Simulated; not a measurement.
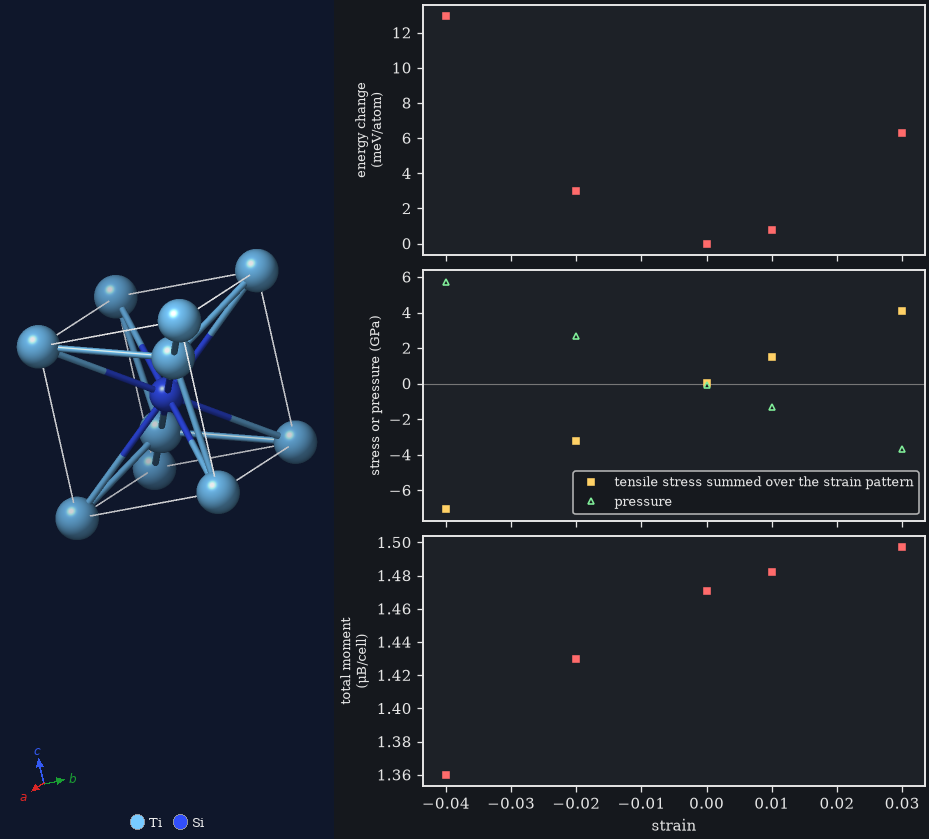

Method: homogeneous strain of a crystal along one Voigt pattern with engineering shear, fractional coordinates fixed, by plane-wave density functional theory with PAW datasets, free energies less that of the undisturbed cell, pressure positive in compression; scalar-relativistic. Level: PBE, collinear spin.

```json
{"setting": "wave cutoff", "value": "420 eV"}
{"setting": "k mesh", "value": "14×14×14"}
{"setting": "occupations", "value": "Gaussian"}
{"setting": "smearing width", "value": "0.15 eV"}
{"setting": "k shift", "value": "(0, 0, 0) (mesh steps)"}
{"setting": "start", "value": "relaxed"}
{"setting": "strain pattern", "value": "(0, 0, 1, 0, 0, 0) (xx yy zz yz xz xy with engineering shear)"}
```

Starting cell:
```yaml
crystal:
  lattice:
    - [0.00000, 3.14501, 3.14501]
    - [3.14501, 0.00000, 3.14501]
    - [3.14501, 3.14501, 0.00000]
  atoms:
    - { symbol: Ti, position: [0.75000, 0.75000, 0.75000] }
    - { symbol: Ti, position: [0.25000, 0.25000, 0.25000] }
    - { symbol: Ti, position: [0.00000, 0.00000, 0.00000] }
    - { symbol: Si, position: [0.50000, 0.50000, 0.50000] }
```

Energy change, tensile stress summed over the strain pattern, pressure and total moment against strain for Ti₃Si, space group Fm-3m (No. 225). The cell is drawn beside the plot.

The energy rises on both sides of the starting structure, which is therefore the lowest of these points. The energy change is 12.94 meV/atom at strain −0.04 and 6.28 meV/atom at 0.03; the lowest computed point is at strain 0.00 (0.00 meV/atom). The tensile stress summed over the strain pattern rises from −7.1 GPa at strain −0.04 to 4.1 GPa at 0.03, and changes sign near 0.00. The pressure falls from 5.730 GPa at strain −0.04 to −3.687 GPa at 0.03, and changes sign near 0.00. The total moment rises from 1.360 μB/cell at strain −0.04 to 1.497 μB/cell at 0.03.

Limits of the calculation: state may not be the lowest.

Cost: 5 of the runs behind this (PBE single point; inputs of 4 atoms) took 30 to 69 s of wall time each (median 65 s), on one thread of Intel Xeon Platinum 8259CL (Skylake/Cascade Lake). Launch command: `dft run input.yaml --threads 1 --pin off --max-ram 2560MiB --backend cpu --events-out ev --progress --plain --runs-dir out`. The hosts were shared, so the times are rough. The program was a development build.
